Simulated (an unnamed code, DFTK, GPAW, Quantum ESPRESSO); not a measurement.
Misses of the computed equilibrium volume against measured values for 8 crystals, in order of the measured value (5.67 to 30.32 Å³/atom). Calculated with the unnamed code, DFTK, GPAW, Quantum ESPRESSO for static lattices; spin-orbit coupling is off unless named.

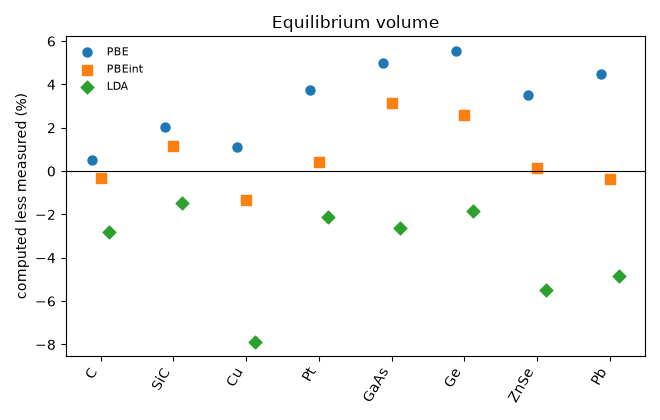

Which level lies closest to the measurements, and where is the worst miss?

Answer. PBEint lies closest. Mean absolute errors: PBEint 1.2, PBE 3.2, LDA 3.6 %; mean signed errors: PBE +3.2, PBEint +0.7, LDA -3.6. The worst miss is LDA on Cu (-7.9). Measured values as reported or quoted in COD entry, doi:10.1021/ja01156a043; COD entry, doi:10.1107/S0021889875010965; COD entry, doi:10.1063/1.1698520; pmc:9505936, doi:10.3390/ma15186229; pmc:9320402, doi:10.3390/ma15145002; pmc:10490242, doi:10.3390/nano13172448; pmc:10405594, doi:10.1107/S1600576723004302; arxiv:2412.16732.

The unnamed code was a development build. Quantum ESPRESSO was version 7.5.
